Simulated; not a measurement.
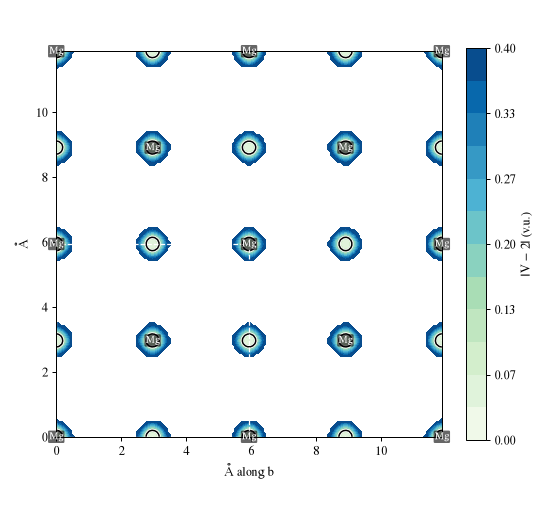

Bond-valence mismatch |V − 2| for Mg2+ in MgSe (F-43m, No. 216) on the section x = 0.000 (parallel to b and c; the dashed line is one cell); the black line is the 0.1 v.u. contour, and values above the scale's top are cut off.

At each point the valence sum V of a Mg2+ ion is computed from the anions within 5 Å (s = exp((R0 − d)/b), R0 fitted to published crystal structures with b = 0.37 Å; R0: Mg2+–Se 2.317 Å). The other Mg2+ ions are ignored. This is an empirical screen for pathways, not an energy calculation.

Source of the atomic positions: the end point of a relaxation with the program, DFT PBEsol, scalar-relativistic, plane waves, PAW.

```xyz
8
Lattice="5.9379 0.0000 0.0000 0.0000 5.9379 0.0000 0.0000 0.0000 5.9379" Properties=species:S:1:pos:R:3 pbc="T T T"
Mg    0.0000    0.0000    0.0000
Se    1.4845    1.4845    1.4845
Mg    0.0000    2.9689    2.9689
Se    1.4845    4.4534    4.4534
Mg    2.9689    0.0000    2.9689
Se    4.4534    1.4845    4.4534
Mg    2.9689    2.9689    0.0000
Se    4.4534    4.4534    1.4845
```

Q: In the whole crystal, how are the regions below 0.1 v.u. connected (counting the regions that come within 0.6 Å of a Mg site)?

A: No path at this level: the regions are isolated pockets that do not connect across cells.

Q: At which mismatch do paths open?

A: From a mismatch of about 0.30 v.u. the regions form a three-dimensional network. These are grid estimates, good to about 0.1 v.u.

Q: What is the valence sum at the Mg sites themselves?

A: 2.02 v.u., against the formal 2.

The PBEsol cell relaxation behind this (8 atoms in its input) took 22 s of wall time on one thread of Intel Xeon 6975P-C (Granite Rapids), with a peak memory of 0.54 GiB. Launch command: `dft run input.yaml --threads 1 --pin off --max-ram 2560MiB --backend cpu --events-out ev --progress --plain --runs-dir out`. The host was shared, so the time is rough. The program was a development build.
